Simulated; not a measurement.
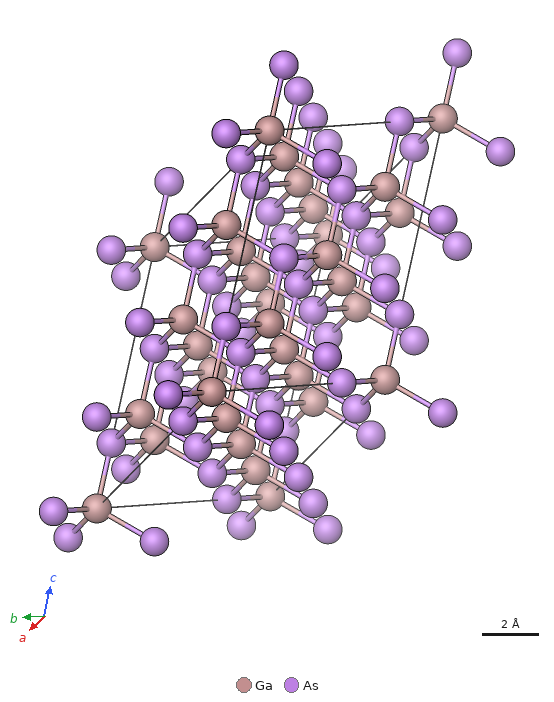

Figure 1. The structure (ball-and-stick view of the cell of the calculation, seen at an oblique angle; bonded neighbours outside the cell are drawn too). Near neighbours in the crystal (not all of them lie inside the picture): Ga has 4 As at 2.45 Å; As has 4 Ga at 2.45 Å.

# Run report: GaAs, single-point calculation (part 1 of 2)

System: GaAs (32 atoms in the cell).
Method: DFT, PBEsol, dispersion d4, plane waves, PAW, no spin polarisation.

The structure derives from a Materials Project entry.

Output
```
Engine: dft, x86_64-unknown-linux-gnu
Pseudopotentials: kind: paw
Pseudopotential: Ga, paw, valence charge 21, recommended cutoff 1020 eV (normal), Ga.paw
Pseudopotential: As, paw, valence charge 15, recommended cutoff 550 eV (normal), As.paw
Functional definition: PBEsol
  exchange = pbesol_x
  correlation = pbesol_c
Crystal: 32 atoms, lattice volume = 724.499 Å³
Basis set: ecut = 1020 eV, 53741 PW (Γ), exchange–correlation on 240×240×240 points (8 copies of the dense FFT grid, shifted against one another)
Bands: 346, of which v1, the nominal top of the filled ones, is band 288 counted from 1 (287 counted from 0)
Symmetry: 384 space group operations
Space group: F-43m (ITA 216), of the structure as read, at distance tolerance 9.0e-5 Å
k-points: 4 of 27 (time reversal used)
Non-local potential: Ga, projectors of the file, l = 0: 3, l = 1: 3, l = 2: 3, l = 3: 2
Non-local potential: As, projectors of the file, l = 0: 2, l = 1: 2, l = 2: 3, l = 3: 1
PAW form: soft (Blöchl's): semilocal exchange-correlation on the pseudo side does not see the compensation charge
PAW frozen core: Ga, regenerated for the run's functional, and the local potential with it (the file was generated under x = pbe(κ = 0.804, μ = 0.2195149727645171), c = pbe(β = 0.06672455060314922))
PAW frozen core: As, regenerated for the run's functional, and the local potential with it (the file was generated under x = pbe(κ = 0.804, μ = 0.2195149727645171), c = pbe(β = 0.06672455060314922))
PAW one-centre angular grid: Ga, 590 points (default); XC on 64 Gauss nodes
PAW one-centre angular grid: As, 590 points (default); XC on 64 Gauss nodes
Initial density: superposition of atomic densities (chi_scale 0.1, normalization cell, long waves kept (reshape's long-wave potential 0.00 eV rms))
Initial wavefunctions: pseudopotential atomic-orbital guess
Functional: x = pbesol(κ = 0.804, μ = 0.12345679012345678), c = pbesol(β = 0.046)
SCF iter   1: F=—  HF=-211016.748389 eV  |F-HF|=—  |Δ(HF+E_count)|=         —  Δρ=4.32e-2  dr2=8.65e0  ethr=3.10e-3  ⟨swp⟩=6.0  Hψ=4801  notcnv=0  defer=6
preconditioner: auto → Resta (q_TF=auto, 2.626 Å⁻¹)  ε∞=3.3  [insulator: Δε(μ)=0.437 eV  Ē_g=15.524 eV  σ=0.020 eV  W_gap=1.00  n_scr=224 (ndim 8)  ℏωp=23.4 eV  f_vac=0.040  D(μ)=0.00/eV (n_scr^D=0)  ε∞_Penn≈3.3]
SCF iter   2: F=—  HF=-211014.724219 eV  |F-HF|=—  |Δ(HF+E_count)|=    2.02e0  Δρ=2.08e-2  dr2=2.46e0  ethr=1.50e-3  ⟨swp⟩=2.5  Hψ=2198  notcnv=0  defer=209
SCF iter   3: F=—  HF=-211014.127299 eV  |F-HF|=—  |Δ(HF+E_count)|=   5.97e-1  Δρ=1.33e-2  dr2=6.30e-1  ethr=4.27e-4  ⟨swp⟩=2.8  Hψ=1784  notcnv=0  defer=157
automatic band count: iteration 3 solves 333 bands in place of 346: the levels show a gap, and the empty bands left out lie too high to hold charge; the band table lists the bands solved (type scf.n_extra_bands for more)
SCF iter   4: F=—  HF=-211013.966362 eV  |F-HF|=—  |Δ(HF+E_count)|=   1.61e-1  Δρ=1.52e-3  dr2=1.46e-2  ethr=1.09e-4  ⟨swp⟩=3.0  Hψ=1796  notcnv=0  defer=157
SCF iter   5: F=—  HF=-211013.978081 eV  |F-HF|=—  |Δ(HF+E_count)|=   1.17e-2  Δρ=7.40e-4  dr2=2.99e-3  ethr=2.54e-6  ⟨swp⟩=2.0  Hψ=2094  notcnv=0  defer=157
SCF iter   6: F=—  HF=-211013.978610 eV  |F-HF|=—  |Δ(HF+E_count)|=   5.29e-4  Δρ=1.17e-4  dr2=8.18e-5  ethr=5.19e-7  ⟨swp⟩=2.0  Hψ=2071  notcnv=0  defer=157
SCF iter   7: F=—  HF=-211013.978087 eV  |F-HF|=—  |Δ(HF+E_count)|=   5.23e-4  Δρ=4.31e-5  dr2=6.20e-6  ethr=1.42e-8  ⟨swp⟩=2.0  Hψ=2112  notcnv=0  defer=157
SCF iter   8: F=-211013.978092 eV  HF=-211013.978092 eV  |F-HF|=1.09e-7  |Δ(HF+E_count)|=   4.93e-6  Δρ=4.03e-6  dr2=8.37e-8  ethr=1.74e-11  ⟨swp⟩=9.8  Hψ=7974  notcnv=0
SCF 1 converged in 8 iterations: F = -211013.978092 eV  dr2 = 8.37e-8
  greatest PAW one-centre occupation: 0.995 electrons in one spin orbital (limit 2), on the Ga atom at site 15 (counted from 0), in its partial waves of l = 0
SCF converged after 8 iterations
Free energy (F): -211013.978092 eV
Harris-Foulkes:  -211013.978092 eV  (|F-HF|=1.09e-7)
Internal energy: -211013.978092 eV  (E = F + TS)
E sigma→0 (E₀):  -211013.978092 eV
Fermi energy:    8.899810 eV
--- Per-component energies (eV) ---
  E_band       = -17282.611853
  E_kinetic    = 15115.802252
  E_local      = -191119.998750  (includes V_loc(G=0)·N_el)
  E_nonlocal   = 28826.613337
  E_hartree    = 73824.497645
  E_xc         = -4651.546222
  E_vxc        = -4775.870374  (∫ρ·V_xc dr)
  E_paw        = -60563.993098  (= ΣΔE_a)
  E_vpaw       = -12978.177585  (= ΣTr[D̂ρ^β])
  E_aug_tail   = 0.004478  (compensation charges beyond the density's cutoff)
  E_ewald      = -72456.684366
  E_disp       = -7.678807  (pairwise vdW)
  E_core_change = 19.005439  (= ΣΔE_core)
  E_smearing   = -0.000000  (= −TS)
  E_closure    = 0.000000  (closes the sum)
  Σ components = -211013.978092   (vs F -211013.978092, Δ=0.00e0)
--- Forces (eV/Å), atoms counted from 1 ---
  atom   1  Ga    -0.00000000    -0.00000000     0.00000000
  atom   2  Ga    -0.00000000     0.00000000     0.00000000
  atom   3  Ga    -0.00000000     0.00000000     0.00000000
  atom   4  Ga    -0.00000000     0.00000000     0.00000000
  atom   5  Ga    -0.00000000     0.00000000    -0.00000000
  atom   6  Ga    -0.00000000    -0.00000000    -0.00000000
  atom   7  Ga    -0.00000000     0.00000000     0.00000000
  atom   8  Ga     0.00000000     0.00000000     0.00000000
  atom   9  Ga    -0.00000000     0.00000000     0.00000000
  atom  10  Ga    -0.00000000     0.00000000    -0.00000000
  atom  11  Ga    -0.00000000     0.00000000    -0.00000000
  atom  12  Ga    -0.00000000     0.00000000     0.00000000
  atom  13  Ga    -0.00000000     0.00000000    -0.00000000
  atom  14  Ga    -0.00000000     0.00000000    -0.00000000
  atom  15  Ga    -0.00000000     0.00000000     0.00000000
  atom  16  Ga    -0.00000000     0.00000000     0.00000000
  atom  17  As     0.00000000     0.00000000    -0.00000000
  atom  18  As     0.00000000    -0.00000000     0.00000000
  atom  19  As     0.00000000    -0.00000000    -0.00000000
  atom  20  As     0.00000000    -0.00000000    -0.00000000
  atom  21  As     0.00000000    -0.00000000     0.00000000
  atom  22  As     0.00000000    -0.00000000    -0.00000000
  atom  23  As     0.00000000    -0.00000000    -0.00000000
  atom  24  As     0.00000000    -0.00000000    -0.00000000
  atom  25  As     0.00000000    -0.00000000    -0.00000000
  atom  26  As     0.00000000    -0.00000000     0.00000000
  atom  27  As     0.00000000    -0.00000000     0.00000000
  atom  28  As     0.00000000    -0.00000000    -0.00000000
  atom  29  As     0.00000000     0.00000000    -0.00000000
  atom  30  As     0.00000000    -0.00000000    -0.00000000
  atom  31  As     0.00000000    -0.00000000    -0.00000000
  atom  32  As     0.00000000    -0.00000000    -0.00000000
  max |Σ_I F_I| component: 1.08e-16 eV/Å
--- Stress (GPa, compression-positive) ---
       -1.545317       0.000000       0.000000
        0.000000      -1.545317      -0.000000
        0.000000      -0.000000      -1.545317
  P = ⅓ Tr σ = -1.5453 GPa (-15.453 kbar)
--- Band table (eV) ---
  k-point 0: bands = ["-134.5572", "-134.5572", "-134.5572", "-134.5572", "-134.5572", "-134.5572", "-134.5572", "-134.5572", "-134.5572", "-134.5572", ... 123 levels left out ..., "-26.4800", "-26.4800", "-26.4800", "-26.4800", "-26.4800", "-26.4800", "-26.4800", "-26.4800", "-26.4793", "-26.4793", "-26.4793", "-6.1980", "-6.1980", "-6.1980", "-6.1632", "-6.1632", "-6.1632", "-6.1632", "-6.1632", "-6.1632", "-6.1632", "-6.1632", "-6.1632", "-6.1632", "-6.1632", "-6.1632", "-6.0849", "-6.0849", "-6.0849",
      "-6.0616", "-6.0616", "-6.0616", "-6.0616", "-6.0616", "-6.0616", "-6.0616", "-6.0616", "-6.0616", "-6.0616", "-6.0616", "-6.0616", "-6.0595", "-6.0595", "-6.0595", "-6.0595", "-6.0595", "-6.0595", "-6.0595", "-6.0595", "-6.0595", "-6.0595", "-6.0595", "-6.0595", "-6.0354", "-6.0354", "-6.0354", "-6.0354", "-6.0354", "-6.0354", "-6.0324", "-6.0324", "-6.0324", "-6.0083", "-6.0083", "-6.0083", "-6.0083", "-6.0083", "-6.0083", "-6.0083",
      "-6.0083", "-6.0083", "-6.0083", "-6.0083", "-6.0083", "-6.0063", "-6.0063", "-6.0062", "-6.0062", "-6.0062", "-6.0062", "-6.0062", "-6.0062", "-6.0062", "-6.0062", "-6.0062", "-6.0062", "-6.0062", "-6.0062", "-5.9940", "-5.9940", "-5.9940", "-4.0518", "-2.4118", "-2.4118", "-2.4118", "-2.4118", "-2.4118", "-2.4118", "-2.4118", "-2.4118", "-2.4118", "-2.4118", "-2.4118", "-2.4118", "-1.5503", "-1.5503", "-1.5503", "1.8586", "1.8586",
      "1.8586", "3.0277", "3.0277", "3.0277", "3.0277", "3.0277", "3.0277", "3.0277", "3.0277", "3.0277", "3.0277", "3.0277", "3.0277", "5.2981", "5.2981", "5.2981", "5.2981", "5.2981", "5.2981", "5.2981", "5.2981", "5.2981", "5.2981", "5.2981", "5.2981", "6.0010", "6.0010", "6.0010", "6.0010", "6.0010", "6.0010", "7.4628", "7.4628", "7.4628", "7.4628", "7.4628", "7.4628", "7.4628", "7.4628", "7.4628",
      "7.4628", "7.4628", "7.4628", "8.6842", "8.6842", "8.6842", "9.1144", "10.0458", "10.0458", "10.0458", "10.2674", "10.2674", "10.2674", "11.3558", "11.3558", "11.3558", "11.3558", "11.3558", "11.3558", "11.3558", "11.3558", "11.3558", "11.3558", "11.3558", "11.3558", "12.3865", "12.3865", "12.3865", "14.2324", "14.2324", "14.2324", "14.2324", "14.2324", "14.2324", "14.2324", "14.2324", "14.2324", "14.2324", "14.2324", "14.2324",
      "14.3113", "14.3113", "14.3113", "14.3113", "14.3113", "14.3113", "14.3113", "14.3113", "14.3113", "14.3113", "14.3113"]
```

The run behind this (32 atoms in its input) took 54 s of wall time on 4 threads of AMD EPYC 9R45 (Zen 5), with a peak memory of 6.2 GiB. The command was `dft run input.yaml --threads 4 --pin off --max-ram 8192MiB --backend cpu --events-out ev --progress --plain --runs-dir out`. The host was shared, so the time is rough. The program was a development build.
